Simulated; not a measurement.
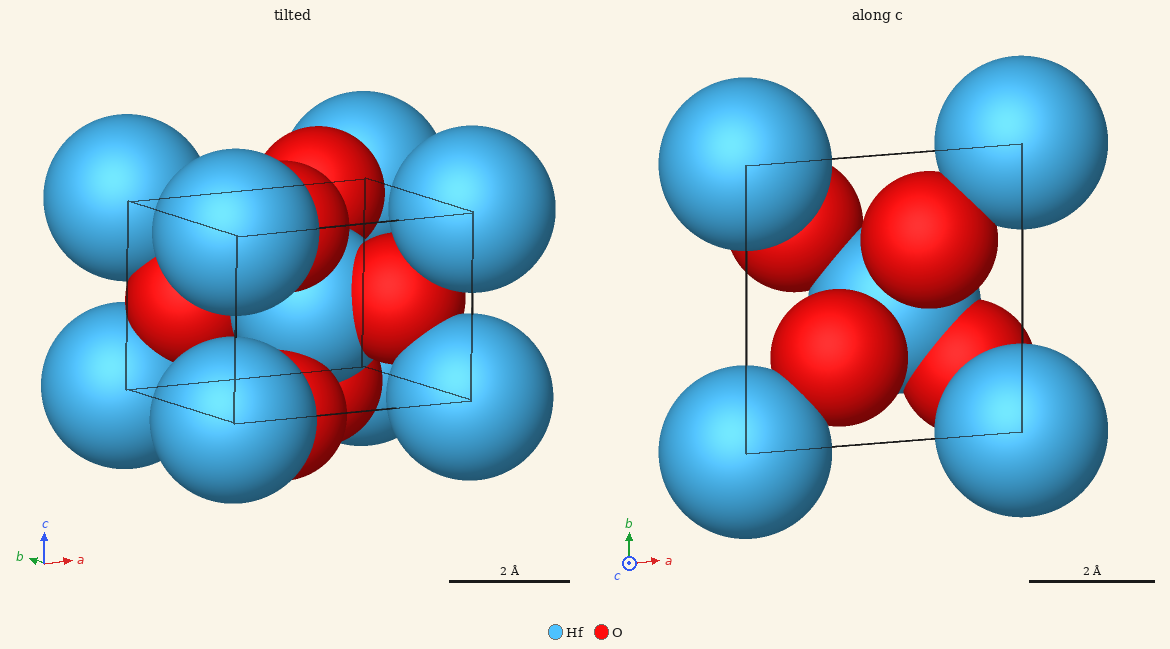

Space-filling drawing of the structure, looking slightly off an axis and along the c axis. Thin lines show the simulation cell, with boundary atoms drawn in all their periodic places.

Here is the input:
```yaml
crystal:
  lattice:
    - [4.4595677673, 0.1775524761, 0.0519289111]
    - [0.1775524761, 4.6393544109, -0.0760000269]
    - [0.0345803659, -0.0506097409, 3.185926848]
  atoms:
    - { symbol: Hf, position: [-0.0047438973, 0.0052322308, 0.0196682609] }
    - { symbol: Hf, position: [0.5351942795, 0.468555199, 0.4897677472] }
    - { symbol: O, position: [0.1725394752, 0.7864601943, 0.4908797757] }
    - { symbol: O, position: [0.3354531339, 0.3075034623, -0.0489738805] }
    - { symbol: O, position: [0.6617545848, 0.6923169614, 0.0232798969] }
    - { symbol: O, position: [0.7998024239, 0.2399319522, 0.5253781997] }
basis:
  ecutwfc: 500
kpoints:
  mp_grid: { grid: [6, 6, 8] }
hamiltonian:
  xc: r2scan
scf:
  occupations: { method: gaussian, width: 0.05 }
output:
  forces: true
  stress: true
  eigenvalues: true
```
Run as:
```sh
dft run input.yaml --threads 2 --pin off --max-ram 5120MiB --backend cpu --events-out ev --progress --plain --runs-dir out
```

Electronic-structure method: unnamed code, DFT r2SCAN, scalar-relativistic, plane waves, PAW. Parameters: E_cut = 500 eV, the zone sampled with 6×6×8 points, Gaussian smearing of 0.05 eV, no spin polarisation.

> What is the electronic character?

An insulator at this level, with a gap of 3.74 eV on the k-mesh (the true edges may lie between mesh points, so the gap can be somewhat smaller).

> Under what pressure is the structure?

The computed pressure is 64.9 GPa (compressed: it would expand). The stress isn't hydrostatic: its largest component is 84.1 GPa in size.

It goes back to a structure listed in the Materials Project. The cell was then strained or its atoms displaced on purpose. It was the input of a calculation with the program.

At this level of theory the run's own cell isn't at rest (compressed, at 65 GPa and force components up to 20.1 eV/Å), so its distances can differ from those at equilibrium, the more so the softer the solid.

Run time: the r2SCAN single point behind this (6 atoms in its input) took 41 s of wall time on 2 threads of Intel Xeon Platinum 8259CL (Skylake/Cascade Lake), with a peak memory of 0.74 GiB. The host was shared, so the time is rough. The program was a development build.
